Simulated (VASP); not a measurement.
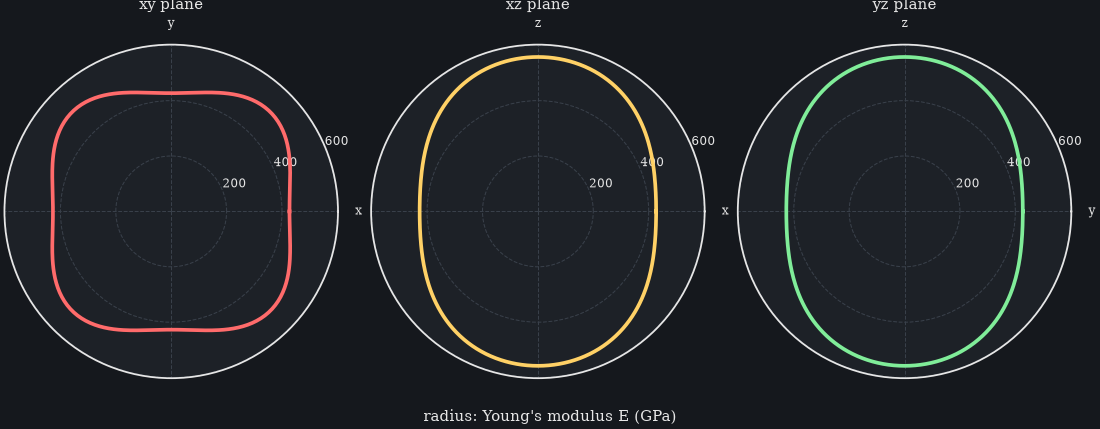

The plot gives the computed Young's modulus as a function of direction in the xy, xz and yz planes.

How it was computed, with VASP 6.6.1: plane-wave DFT, no spin polarisation; elastic constants in Voigt order on the axes of the given cell. Level: PBE.

Question: For which of these solids was it computed?
A. SnTe, Fm-3m (No. 225), 32.9 Å³/atom
B. Si₂W, I4/mmm (No. 139), 13.5 Å³/atom
C. AlN, P6_3mc (No. 186), 10.6 Å³/atom

Answer: B, Si₂W: E along x, y, z: 427, 427, 558 GPa. The others give: AlN, E along x, y, z: 318, 318, 317 GPa; SnTe, E along x, y, z: 115, 115, 115 GPa.

For SnTe, limits of the calculation: imaginary modes.

Run times: 3 timed runs behind this needed 2.8 to 14 min of wall time each, on 1 to 4 MPI ranks of Intel Xeon 6975P-C (Granite Rapids) or Intel Xeon Platinum 8488C (Sapphire Rapids). Shared hosts.
